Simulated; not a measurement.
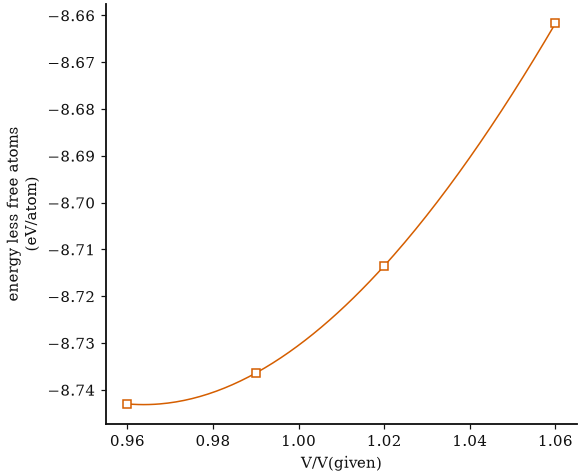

The figure shows the energy less free atoms against V/V(given).

Calculation: periodic Kohn-Sham DFT of a crystal at fixed atoms, scaled to the stated factor times the given cell; pressure positive in compression, energy less spherical unpolarised free atoms. Level: PBEsol.

> For which of these solids was it computed?
A. AgI, Fm-3m (No. 225), 27.9 Å³/atom
B. Rb, Im-3m (No. 229), 88.4 Å³/atom
C. ZrRh, Pm-3m (No. 221), 17.9 Å³/atom

C, ZrRh: energy less free atoms from −8.7430 eV/atom to −8.6617 eV/atom. The others give: AgI, energy less free atoms from −2.6617 eV/atom to −2.6275 eV/atom; Rb, energy less free atoms from −0.9987 eV/atom to −0.9941 eV/atom, V0 86.67 Å³/atom, B0 2.98 GPa.

For AgI, limits of the calculation: no spin-orbit coupling on heavy atoms; small gap, it may come from the mesh.

Cost: 17 timed runs behind this needed 1.9 to 24 s of wall time each (median 2.9 s), on one thread of Arm Neoverse V1 or Arm Neoverse V2. The hosts were shared with other jobs. The program was a development build.
